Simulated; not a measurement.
Run report: AlP, molecular dynamics (part 2 of 3)

The same run, continued: AlP (16 atoms in the cell); DFT PBE, scalar-relativistic, plane waves, PAW, no spin polarisation; cutoff 420 eV, 2×2×2 k-mesh, Fermi–Dirac smearing of 0.0388 eV. The structure derives from an entry of the Crystallography Open Database. Some settings of this run were made unusual or wrong on purpose.

Geometry of the input (Å; fractional positions):
```
-5.4691  5.4691  0.0000
-5.4691  0.0000  5.4691
0.0000  5.4691  5.4691
Al 0.0000  0.0000  0.0000
Al 0.5000  -0.0000  0.0000
Al -0.0000  0.5000  0.0000
Al -0.0000  0.0000  0.5000
Al 0.5000  0.5000  0.0000
Al 0.5000  0.0000  0.5000
Al -0.0000  0.5000  0.5000
Al 0.5000  0.5000  0.5000
P  0.6250  0.6250  0.1250
P  0.1250  0.6250  0.1250
P  0.6250  0.1250  0.1250
P  0.6250  0.6250  0.6250
P  0.1250  0.1250  0.1250
P  0.1250  0.6250  0.6250
P  0.6250  0.1250  0.6250
P  0.1250  0.1250  0.6250
```

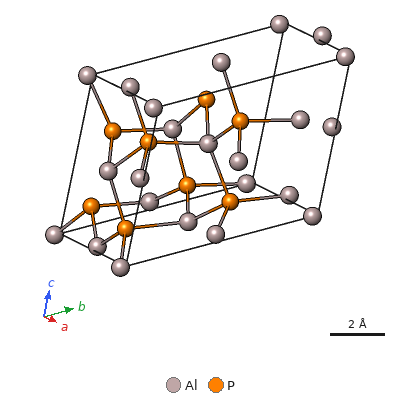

**Figure 1.** The geometry at step 8 of the log (ball-and-stick view of the cell of the calculation, seen slightly off an axis).

Output, continued
```
--- Forces (eV/Å), atoms counted from 1 ---
  atom   1  Al    -0.19254574    -0.44942908     0.12531219
  atom   2  Al     1.18835947    -0.86245437     0.50468685
  atom   3  Al    -0.10385191     0.75850645     0.12693087
  atom   4  Al    -0.43687562     0.56055451    -0.55878150
  atom   5  Al    -0.33308329    -0.46644484    -0.40680039
  atom   6  Al     0.41140635     0.12247586    -0.26764313
  atom   7  Al     0.46633398    -0.59672772    -0.88871929
  atom   8  Al    -0.46314573     0.10363120     0.63525656
  atom   9  P      0.03952645    -0.30184170    -0.05266445
  atom  10  P      0.58622832     0.02737394    -0.05013388
  atom  11  P     -0.95241749    -0.18395675    -0.06209119
  atom  12  P      0.90390012     0.69776139    -0.35964995
  atom  13  P     -0.45576670     0.45669898    -0.68490191
  atom  14  P     -0.82703388     0.48991066     0.20691047
  atom  15  P     -0.36533006    -0.21147175     1.14448801
  atom  16  P      0.53430884    -0.14454979     0.58780768
  max |Σ_I F_I| component: 3.70e-5 eV/Å
--- Stress (GPa, compression-positive) ---
        1.904774       0.072184       0.501276
        0.072184       1.880300      -0.216442
        0.501273      -0.216440       1.817409
  P = ⅓ Tr σ = 1.8675 GPa (18.675 kbar)
--- MD trajectory: 30 steps, t = 0.0 → 360.0 fs ---
  final state: T = 445.7 K   F+E_penalty+E_count = -10354.87795207 eV   E_kin = 0.921695 eV
```

Trajectory as extended XYZ (Å, eV, eV/Å), 27 of the 31 frames kept, from step=0 to step=30
```
16
Lattice="-5.4691 5.4691 0.0000 -5.4691 0.0000 5.4691 0.0000 5.4691 5.4691" Properties=species:S:1:pos:R:3:forces:R:3 step=0 time_fs=0.0 energy=-10355.50823 temperature=421.9 pressure_GPa=2.11
Al    0.0000    0.0000    0.0000    0.0086  -0.0086  -0.0086
Al   -2.7346    2.7346    0.0000    0.0086  -0.0086  -0.0086
Al   -2.7346    0.0000    2.7346    0.0086  -0.0086  -0.0086
Al    0.0000    2.7346    2.7346    0.0086  -0.0086  -0.0086
Al   -5.4691    2.7346    2.7346    0.0086  -0.0086  -0.0086
Al   -2.7346    5.4691    2.7346    0.0086  -0.0086  -0.0086
Al   -2.7346    2.7346    5.4691    0.0086  -0.0086  -0.0086
Al   -5.4691    5.4691    5.4691    0.0086  -0.0086  -0.0086
P    -6.8364    4.1018    4.1018   -0.0086   0.0086   0.0086
P    -4.1018    1.3673    4.1018   -0.0086   0.0086   0.0086
P    -4.1018    4.1018    1.3673   -0.0085   0.0086   0.0086
P    -6.8364    6.8364    6.8364   -0.0086   0.0085   0.0086
P    -1.3673    1.3673    1.3673   -0.0086   0.0086   0.0086
P    -4.1018    4.1018    6.8364   -0.0086   0.0086   0.0086
P    -4.1018    6.8364    4.1018   -0.0086   0.0086   0.0086
P    -1.3673    4.1018    4.1018   -0.0086   0.0086   0.0085
16
Lattice="-5.4691 5.4691 0.0000 -5.4691 0.0000 5.4691 0.0000 5.4691 5.4691" Properties=species:S:1:pos:R:3:forces:R:3 step=1 time_fs=12.0 energy=-10355.19072 temperature=285.5 pressure_GPa=2.19
Al   -0.0170    0.0478   -0.0823   -0.1727  -0.4376   0.4030
Al   -2.7224    2.6839    0.0009    0.1404   0.1374   0.4163
Al   -2.7313    0.0336    2.8002    0.0974  -0.3629  -0.6563
Al    0.0521    2.7621    2.8204   -0.4512   0.0804  -0.8649
Al   -5.4725    2.7296    2.7645    0.2647   0.4766  -0.9814
Al   -2.8038    5.4903    2.7288    0.8062  -0.3815  -0.2734
Al   -2.7332    2.7124    5.4900    0.2312   0.2323   0.4068
Al   -5.4905    5.4396    5.4242    0.3640   0.1181   0.7154
P    -6.8127    4.0790    4.1195   -0.6051  -0.1146  -0.2126
P    -4.0849    1.4403    4.1151   -0.1948  -0.5091  -0.2199
P    -4.0728    4.1735    1.3003   -0.6334  -0.7910   0.0536
P    -6.8318    6.8208    6.8372    0.1564  -0.0633   0.1761
P    -1.2972    1.3666    1.4230   -0.4308   0.0485  -0.2027
P    -4.0995    4.0685    6.8393    0.1165   0.7114   0.2387
P    -4.1170    6.8215    4.0709    0.2100  -0.0115   0.8952
P    -1.4189    4.0463    4.0868    0.1011   0.8670   0.1061
16
Lattice="-5.4691 5.4691 0.0000 -5.4691 0.0000 5.4691 0.0000 5.4691 5.4691" Properties=species:S:1:pos:R:3:forces:R:3 step=2 time_fs=24.0 energy=-10355.01200 temperature=266.7 pressure_GPa=2.10
Al   -0.0198    0.0781   -0.1272   -0.3275  -0.4447   0.4923
Al   -2.6838    2.6796    0.0143   -0.0494  -0.1732   0.4761
Al   -2.7371    0.0462    2.8110    0.1213  -0.2663  -0.6026
Al    0.0548    2.7726    2.8826   -0.1490   0.0448  -0.9698
Al   -5.4524    2.7759    2.7305    0.2932   0.4636  -0.7481
Al   -2.7966    5.4966    2.7164    0.5099  -0.5759  -0.3275
Al   -2.6785    2.6922    5.5402   -0.4385   0.5333   0.1117
Al   -5.4793    5.4378    5.4442    0.1716  -0.2083   0.6750
P    -6.8288    4.0656    4.1356   -0.2563   0.1854  -0.4180
P    -4.0793    1.4946    4.1435   -0.1383  -0.5524  -0.6769
P    -4.0685    4.2093    1.2217   -0.4595  -0.8775   0.4748
P    -6.8375    6.8328    6.8436    0.7672  -0.4050   0.5337
P    -1.2342    1.3789    1.4572   -0.8458  -0.1058  -0.3176
P    -4.0883    4.0471    6.8507    0.0544   0.8443   0.4453
P    -4.1134    6.7803    4.0952    0.3774   0.3737   0.8612
P    -1.4584    4.0334    4.1016    0.3694   1.1640  -0.0096
16
Lattice="-5.4691 5.4691 0.0000 -5.4691 0.0000 5.4691 0.0000 5.4691 5.4691" Properties=species:S:1:pos:R:3:forces:R:3 step=3 time_fs=36.0 energy=-10354.99774 temperature=343.2 pressure_GPa=1.92
Al   -0.0054    0.0841   -0.1537   -0.6173  -0.1348   0.4682
Al   -2.6687    2.6996    0.0687   -0.1176  -0.7833  -0.0402
Al   -2.7171    0.0405    2.7843    0.1447   0.1132  -0.2364
Al    0.0875    2.7930    2.9049   -0.0614  -0.3576  -0.2880
Al   -5.4183    2.8812    2.6689    0.0874  -0.3995   0.1630
Al   -2.7442    5.4795    2.6849   -0.2697  -0.4005  -0.0066
Al   -2.6235    2.7049    5.5890   -1.3059   0.3304  -0.5151
Al   -5.4715    5.4062    5.5326   -0.1255  -0.0925  -0.2646
P    -6.8601    4.0452    4.1349    0.2308   0.5718  -0.2385
P    -4.0796    1.4867    4.1226    0.2400   0.1149  -0.6182
P    -4.0971    4.1932    1.1863    0.0469  -0.2225   0.6010
P    -6.8210    6.8422    6.8725    1.0646  -0.3299   0.5380
P    -1.1869    1.4216    1.4815   -0.9363  -0.4795  -0.5071
P    -4.0933    4.0631    6.8893    0.5073   0.4737   0.2663
P    -4.0956    6.7176    4.1309    0.3481   0.6852   0.6640
P    -1.4810    4.0492    4.1021    0.7640   0.9109   0.0144
16
Lattice="-5.4691 5.4691 0.0000 -5.4691 0.0000 5.4691 0.0000 5.4691 5.4691" Properties=species:S:1:pos:R:3:forces:R:3 step=5 time_fs=60.0 energy=-10354.67254 temperature=279.3 pressure_GPa=1.92
Al   -0.0118    0.0473   -0.1965    0.2022   1.0709   0.2298
Al   -2.6591    2.6773    0.1531   -0.5725  -0.5035  -0.5161
Al   -2.5992    0.0821    2.7373    0.1155  -0.0344   0.4569
Al    0.1861    2.7566    2.8801   -0.4135  -0.1902   0.5705
Al   -5.4072    3.0049    2.6566   -0.2528  -1.6830   0.7548
Al   -2.6697    5.4813    2.7237   -1.1763   0.0952  -0.7162
Al   -2.6946    2.7722    5.6026   -0.0199  -0.6425  -0.7810
Al   -5.5030    5.3249    5.6057    0.2944   0.4607  -0.5292
P    -6.8601    4.0339    4.1770   -0.0218   0.4965  -0.2093
P    -4.0367    1.4476    3.9864   -0.0385   0.7530   0.5542
P    -4.1855    4.1931    1.1812    1.5087   0.3153   0.4266
P    -6.7410    6.8144    6.9275   -0.0743   0.9014  -0.3285
P    -1.1428    1.4261    1.4625   -0.2911  -0.2564  -0.5113
P    -4.0153    4.1400    6.9790    0.1388  -0.1035  -0.2204
P    -4.0583    6.6507    4.2030    0.0342   0.8606   0.4775
P    -1.4307    4.1760    4.0825    0.5668  -1.5402   0.3416
16
Lattice="-5.4691 5.4691 0.0000 -5.4691 0.0000 5.4691 0.0000 5.4691 5.4691" Properties=species:S:1:pos:R:3:forces:R:3 step=6 time_fs=72.0 energy=-10354.73214 temperature=330.3 pressure_GPa=1.78
Al   -0.0171    0.0620   -0.1684    0.7080   0.8143  -0.2561
Al   -2.6559    2.6445    0.1641   -0.7338   0.0577  -0.1771
Al   -2.5297    0.1243    2.7508   -0.0719  -0.4056   0.3366
Al    0.2207    2.7164    2.8997   -0.2240   0.4702   0.1676
Al   -5.4357    2.9389    2.7231    0.3109  -0.7266  -0.3450
Al   -2.6452    5.4910    2.7279   -1.3887   0.1189  -0.4844
Al   -2.7351    2.7398    5.5429    0.4470   0.0863  -0.1186
Al   -5.5041    5.3359    5.5898    0.3858   0.0084   0.0066
P    -6.8783    4.0165    4.1945    0.1278   0.6381  -0.1446
P    -4.0008    1.4690    3.9766   -0.3883   0.2421   0.5643
P    -4.1747    4.2360    1.1856    1.2625  -0.5912   1.2229
P    -6.7385    6.8182    6.9089   -0.2601   0.9121  -0.3301
P    -1.0950    1.3971    1.4165   -0.3339   0.3857   0.1567
P    -3.9473    4.1900    6.9934   -0.4141  -0.6520  -0.3075
P    -4.0564    6.6706    4.2914    0.3337   0.4989  -0.4004
P    -1.3857    4.1963    4.0889    0.2390  -1.8572   0.1092
16
Lattice="-5.4691 5.4691 0.0000 -5.4691 0.0000 5.4691 0.0000 5.4691 5.4691" Properties=species:S:1:pos:R:3:forces:R:3 step=7 time_fs=84.0 energy=-10354.67065 temperature=242.5 pressure_GPa=1.61
Al    0.0212    0.0844   -0.1416    0.5880  -0.0609  -0.5842
Al   -2.6912    2.5978    0.1761   -0.0444   0.5558   0.2998
Al   -2.4603    0.1560    2.7829   -0.5321  -0.8225  -0.0012
Al    0.2422    2.7194    2.9476   -0.1697   0.7423  -0.4637
Al   -5.4433    2.8876    2.7793    0.2863  -0.1431  -0.9076
Al   -2.6649    5.4865    2.6969   -0.6203   0.1638   0.1850
Al   -2.7471    2.6790    5.4695    0.7931   1.3617   1.0434
Al   -5.4876    5.3452    5.5634    0.0740  -0.2826   0.5307
P    -6.9188    3.9904    4.2030    0.5351   0.7115   0.0527
P    -3.9664    1.4904    4.0055   -0.9424  -0.5961  -0.2355
P    -4.1110    4.2483    1.2193    0.4830  -0.8944   1.1948
P    -6.7668    6.8656    6.8625    0.0091   0.2271   0.0451
P    -1.0525    1.3769    1.4086   -0.4384   0.9133   0.4772
P    -3.9149    4.2099    7.0001   -0.4053  -0.7744  -0.4152
P    -4.0604    6.7258    4.3558    0.3656  -0.3218  -1.1641
P    -1.3529    4.1444    4.0966    0.0184  -0.7796  -0.0572
16
Lattice="-5.4691 5.4691 0.0000 -5.4691 0.0000 5.4691 0.0000 5.4691 5.4691" Properties=species:S:1:pos:R:3:forces:R:3 step=8 time_fs=96.0 energy=-10354.66085 temperature=302.7 pressure_GPa=1.70
Al    0.1085    0.1149   -0.1521   -0.3275  -0.7531   0.1003
Al   -2.7376    2.5747    0.2083    0.7906   0.6640   0.2951
Al   -2.4367    0.1246    2.8029   -0.6923  -0.6697  -0.1249
Al    0.2643    2.7493    2.9555   -0.3898   0.4377  -0.7627
Al   -5.4429    2.8542    2.7978    0.0251   0.1046  -0.9421
Al   -2.7228    5.4865    2.6879    0.5344   0.1607   0.7482
Al   -2.7304    2.6829    5.4555    0.4544   1.3125   1.1006
Al   -5.4833    5.3212    5.5672    0.0150   0.2658   0.3817
P    -6.9407    3.9713    4.2191    0.7789   0.5582   0.1330
P    -3.9695    1.4833    4.0081   -0.5213  -0.5720  -0.3678
P    -4.0396    4.1954    1.2620   -0.6650  -0.2798   0.7794
P    -6.7935    6.9088    6.8444    0.2113  -0.5558   0.3532
P    -1.0912    1.3947    1.4273    0.2779   0.4602   0.1607
P    -3.9201    4.2087    6.9964   -0.2107  -0.6673  -0.4309
P    -4.0370    6.7819    4.3500   -0.2846  -1.3066  -1.1556
P    -1.3264    4.0458    4.1216    0.0036   0.8403  -0.2681
16
Lattice="-5.4691 5.4691 0.0000 -5.4691 0.0000 5.4691 0.0000 5.4691 5.4691" Properties=species:S:1:pos:R:3:forces:R:3 step=9 time_fs=108.0 energy=-10354.63007 temperature=351.9 pressure_GPa=1.98
Al    0.2074    0.1247   -0.1410   -1.2077  -0.9070   0.5924
Al   -2.7574    2.5653    0.2324    0.8971   0.4375  -0.3509
Al   -2.4497    0.0631    2.7938   -0.4337  -0.2338   0.1687
Al    0.2770    2.7772    2.9573   -0.7667  -0.0563  -0.8887
Al   -5.4275    2.8269    2.7701   -0.3284   0.1915  -0.3869
Al   -2.7489    5.5025    2.7216    0.8917  -0.2371   0.4574
Al   -2.6647    2.7848    5.4735   -0.5536  -0.3478   0.8252
Al   -5.4414    5.3073    5.6027   -0.5397   0.6547  -0.1462
P    -6.9046    3.9452    4.2413    0.6560   0.6664   0.0820
P    -3.9951    1.4725    3.9791    0.7730  -0.0522   0.3221
P    -4.0339    4.1186    1.3109   -0.6665   0.6935   0.5686
P    -6.7820    6.9157    6.8855   -0.1168  -0.7768  -0.1420
P    -1.1489    1.4219    1.4339    1.0110  -0.1973   0.1837
P    -3.9435    4.1986    6.9944    0.2109  -0.6467  -0.2571
P    -4.0271    6.7761    4.2975   -0.3699  -1.1440  -0.4288
P    -1.3101    4.0007    4.1424    0.5435   1.9555  -0.5995
16
Lattice="-5.4691 5.4691 0.0000 -5.4691 0.0000 5.4691 0.0000 5.4691 5.4691" Properties=species:S:1:pos:R:3:forces:R:3 step=10 time_fs=120.0 energy=-10354.70900 temperature=435.2 pressure_GPa=2.15
Al    0.2776    0.0836   -0.1202   -1.3763  -0.1870   0.5217
Al   -2.7273    2.5516    0.2115    0.0775   0.5622  -0.7205
Al   -2.4643    0.0090    2.8066   -0.0314   0.3003   0.2183
Al    0.2448    2.7973    2.9278   -0.5068  -0.7705  -0.5770
Al   -5.4192    2.7986    2.7035   -0.4230   0.1910   0.8949
Al   -2.6902    5.5079    2.7955    0.2507  -0.8652  -0.2992
Al   -2.6087    2.8669    5.5048   -0.7702  -1.1973   0.4616
Al   -5.4084    5.3553    5.6573   -0.7803   0.2443  -0.4074
P    -6.8430    3.9594    4.2769    0.5198   0.4708  -0.1339
P    -3.9797    1.4703    3.9686    0.9785   0.1395   0.6469
P    -4.0832    4.0807    1.3514    0.6569   0.9064   0.1576
P    -6.7809    6.8862    6.9534   -0.3770  -0.4539  -0.9279
P    -1.1605    1.4489    1.4335    1.0585  -0.9219   0.3407
P    -3.9448    4.1672    7.0038    0.3646  -0.3390  -0.2394
P    -4.0472    6.6913    4.2432   -0.2444   0.3140   0.2385
P    -1.2753    4.0521    4.1280    0.6028   1.6063  -0.1749
16
Lattice="-5.4691 5.4691 0.0000 -5.4691 0.0000 5.4691 0.0000 5.4691 5.4691" Properties=species:S:1:pos:R:3:forces:R:3 step=12 time_fs=144.0 energy=-10354.38330 temperature=417.4 pressure_GPa=2.50
Al    0.3037    0.0165   -0.0924   -0.6004   1.2542   0.4583
Al   -2.6485    2.6357    0.0741   -0.5169  -0.3155   0.8233
Al   -2.4321   -0.0911    2.9140   -0.4422   0.6616  -0.6918
Al    0.1429    2.6825    2.7933    0.5911   0.7174   1.0767
Al   -5.4128    2.7462    2.6496   -0.1728   0.0206   1.5297
Al   -2.6332    5.4266    2.8734   -1.2408  -0.0522  -0.5624
Al   -2.6238    2.7936    5.5736    0.1991   0.3564  -1.0649
Al   -5.4648    5.4847    5.7052    0.8429  -0.3007   0.2869
P    -6.7181    4.0609    4.4141    0.3594  -0.5790  -1.4869
P    -3.8683    1.4785    4.0127   -0.1372  -0.2368   0.2840
P    -4.0809    4.1336    1.4264    1.1401  -0.2586  -0.3751
P    -6.8953    6.8237    6.9833    0.4846   0.4961  -0.4632
P    -1.1295    1.4205    1.4960   -0.9663  -1.6590  -1.3566
P    -3.9432    4.0744    6.9823    0.0940   0.7726   0.1998
P    -4.0684    6.6615    4.2257    0.0306   1.0702   0.2315
P    -1.1748    4.2647    4.0826    0.3347  -1.9474   1.1108
16
Lattice="-5.4691 5.4691 0.0000 -5.4691 0.0000 5.4691 0.0000 5.4691 5.4691" Properties=species:S:1:pos:R:3:forces:R:3 step=13 time_fs=156.0 energy=-10354.48805 temperature=486.6 pressure_GPa=2.26
Al    0.2524    0.0862   -0.0824    0.2735   0.6492   1.0846
Al   -2.6466    2.6906    0.0644   -0.1815  -0.4783   1.0347
Al   -2.4145   -0.0753    2.9224   -0.4985  -0.3304  -0.5980
Al    0.0982    2.6357    2.8121    0.9265   1.1653   0.4955
Al   -5.4056    2.7551    2.7261   -0.2665  -0.2521   0.4939
Al   -2.7061    5.3729    2.9041   -0.3817   0.5857  -0.4651
Al   -2.6155    2.7955    5.4921    0.6046   0.4574  -0.2207
Al   -5.4322    5.5449    5.7070    0.8330  -0.6194   0.6131
P    -6.6427    4.0444    4.4315    0.1614  -0.0683  -1.5549
P    -3.8377    1.4495    4.0258   -0.4594  -0.0571   0.0062
P    -4.0127    4.1397    1.4437   -0.2141  -0.4835  -0.7141
P    -6.9447    6.7896    6.9751    0.7868   0.9579  -0.1110
P    -1.1460    1.3469    1.4943   -0.9782  -0.8166  -1.3652
P    -3.9181    4.0243    6.9740   -0.1629   0.9700   0.2476
P    -4.0471    6.7450    4.2383   -0.0636   0.5059   0.2539
P    -1.1031    4.3128    4.0579   -0.3795  -2.1857   0.7994
16
Lattice="-5.4691 5.4691 0.0000 -5.4691 0.0000 5.4691 0.0000 5.4691 5.4691" Properties=species:S:1:pos:R:3:forces:R:3 step=14 time_fs=168.0 energy=-10354.54652 temperature=405.5 pressure_GPa=1.81
Al    0.2209    0.1934   -0.0369    0.4346  -0.7657   0.6864
Al   -2.6665    2.7261    0.0916    0.7309  -0.4003   0.4658
Al   -2.4353   -0.0425    2.9169   -0.0820  -1.4454  -0.3392
Al    0.1137    2.6671    2.8393    0.3513  -0.0204  -0.6985
Al   -5.3636    2.7440    2.8188   -0.4557  -0.3674  -0.9051
Al   -2.7675    5.3380    2.9524    0.5609   0.9341  -0.7512
Al   -2.5750    2.8536    5.3883    0.5220  -0.1391   0.5707
Al   -5.3757    5.5622    5.7373    0.3550  -0.7677   0.4872
P    -6.5660    4.0078    4.3828   -0.4163   0.6596  -0.5451
P    -3.8543    1.3897    4.0165   -0.0756   0.6982   0.4196
P    -3.9716    4.1184    1.4176   -0.9844  -0.0688  -0.1289
P    -6.9486    6.8055    6.9586    0.6685   0.7516   0.1568
P    -1.2125    1.2480    1.4424   -0.1722   1.1260  -0.1265
P    -3.8732    4.0012    6.9996   -0.2734   0.9434  -0.2417
P    -4.0224    6.8182    4.2607   -0.3052  -0.1197   0.1444
P    -1.0471    4.2784    4.0508   -0.8585  -1.0184   0.8053
16
Lattice="-5.4691 5.4691 0.0000 -5.4691 0.0000 5.4691 0.0000 5.4691 5.4691" Properties=species:S:1:pos:R:3:forces:R:3 step=15 time_fs=180.0 energy=-10354.36648 temperature=303.5 pressure_GPa=1.82
Al    0.1972    0.2396    0.0309    0.7667  -1.4089  -0.1833
Al   -2.6724    2.7445    0.1230    1.1435  -0.4163  -0.1039
Al   -2.4809   -0.0800    2.8934    0.2312  -1.1754   0.2177
Al    0.1316    2.6957    2.8286    0.3176  -0.8907  -0.8230
Al   -5.3232    2.6978    2.8534   -0.9203   0.2304  -1.3183
Al   -2.7755    5.3269    2.9412    0.9307   1.2210  -0.6158
Al   -2.5233    2.9230    5.3168   -0.0374  -1.0472   1.0905
Al   -5.3276    5.5269    5.7903   -0.0478  -0.3142   0.0761
P    -6.5528    4.0250    4.3520   -0.4518   0.5245  -0.0943
P    -3.8792    1.3738    4.0197    0.4996   0.5110   0.8600
P    -3.9730    4.1152    1.3998   -1.1497   0.1265   0.3345
P    -6.9192    6.8724    6.9432    0.5484   0.1130   0.2451
P    -1.2752    1.1881    1.4143   -0.0935   2.0314   0.5866
P    -3.8266    3.9948    7.0068   -0.5955   0.5387  -0.5722
P    -4.0045    6.8386    4.2872   -0.4505  -0.4104  -0.1362
P    -1.0348    4.2119    4.0756   -0.6913   0.3666   0.4367
```

Run time: the PBE dynamics run behind this (16 atoms in its input) took 27 s of wall time on 4 threads (processor not recorded). Command: `dft run input.yaml --threads 4 --pin off --max-ram 5120MiB --backend cpu --events-out ev --progress --plain --runs-dir out`. The program was a development build.
